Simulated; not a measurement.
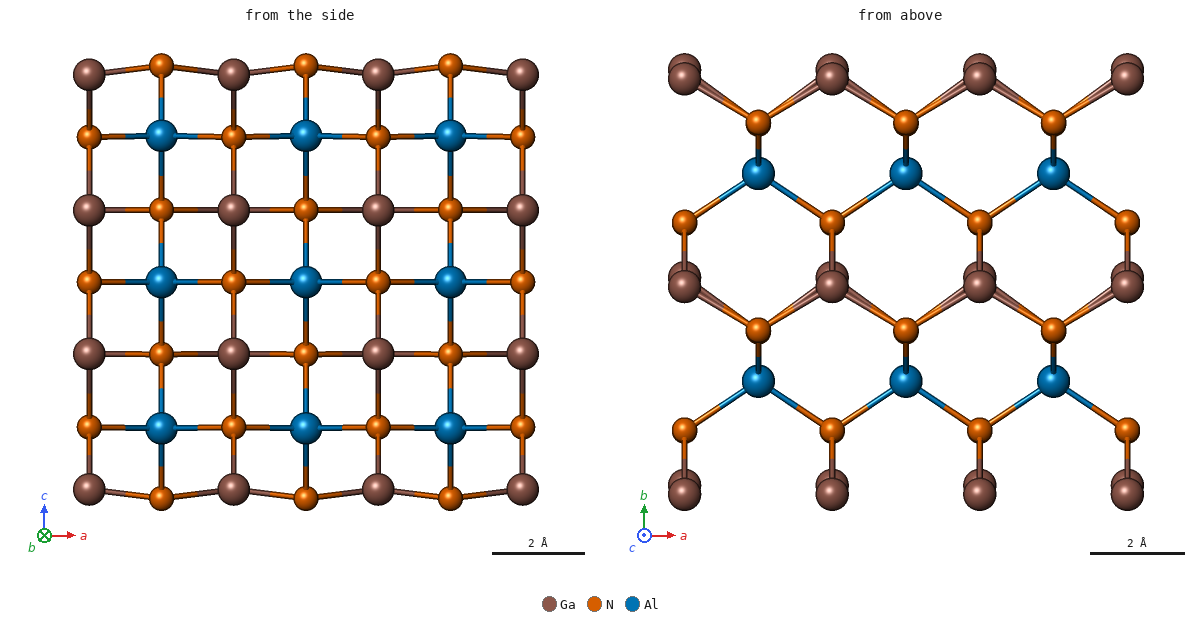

A ball-and-stick picture of a periodic slab, seen from the side and from above. The surface normal points up in side views; the vacuum is left out. 3×2 cells are drawn in the plane, with atoms at the edges repeated.

The cell holds 3 Al, 4 Ga, 7 N. The slab was cut from bulk AlGaN2 (P-4m2).

Are the two faces alike, and what ends them?

Answer. The top face ends in Ga and N, the bottom face in Ga and N. The two faces are alike.

Read the thickness off the scale bar.

Answer. About 9 Å from the lowest to the highest atom.

List the atomic planes from top to bottom.

Answer. Seven planes: GaN / AlN / GaN / AlN / GaN / AlN / GaN.

Name the surface by its Miller indices.

Answer. (1 0 0).

The structure was taken from a structure based on an entry of the Materials Project, from which, or from its relaxed cell, a slab was cut. The atoms were relaxed in a fixed cell with the program, DFT PBEsol, scalar-relativistic, plane waves, PAW.

Cost: the PBEsol relaxation behind this (14 atoms in its input) took 1.7 min of wall time on one thread of AMD EPYC 9R45 (Zen 5), with a peak memory of 0.75 GiB. The host was shared with other jobs. The program was a development build.
